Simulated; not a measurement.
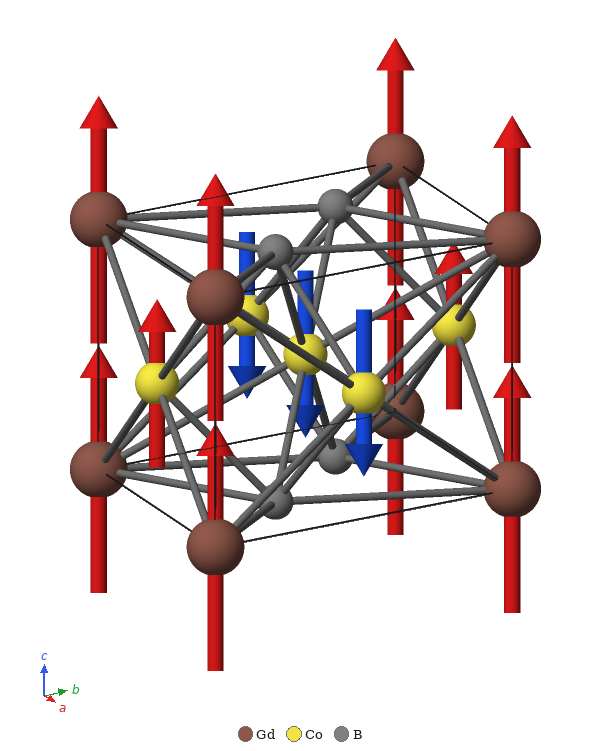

Shown here is a ball-and-stick view of the crystal, taken slightly off an axis. The simulation cell is drawn as a box. Arrows are the site magnetic moments above 0.25 μB (those induced on non-metal atoms are left out); longer means larger, and red and blue are up and down (without spin-orbit coupling the axis itself is arbitrary).

This is the lowest state found for GdCo$_{3}$B$_{2}$. Electronic-structure method: unnamed code, DFT, PAW plane waves, PBE+U. Parameters: an energy cutoff of 420 eV, a 6×6×8 k-point grid, Fermi-Dirac smearing of 0.1 eV, U_eff = 4.87 eV on Co d, U_eff = 3.84 eV on Gd f, collinear spins.

Read the magnetic state from the picture.

Answer. Ferrimagnetic (within this cell). Site moments: 1 Gd +7.1 μB, 1 Co +1.5 μB and 2 Co −1.4 μB. The net spin moment of the whole cell is 6.2 μB, including what lies between the atoms and on sites without an arrow.

Provenance: a structure as deposited in the Crystallography Open Database, scaled to 98.7 % of the listed volume; not relaxed. It went into a calculation with the program.

At this level of theory the cell isn't at rest (compressed, at 17 GPa), so its distances can differ from those at equilibrium, the more so the softer the solid, and its magnetic state may change on relaxation.

The run behind this (6 atoms in its input) took 1.9 min (wall time) on one thread (processor not recorded). The program was a development build.
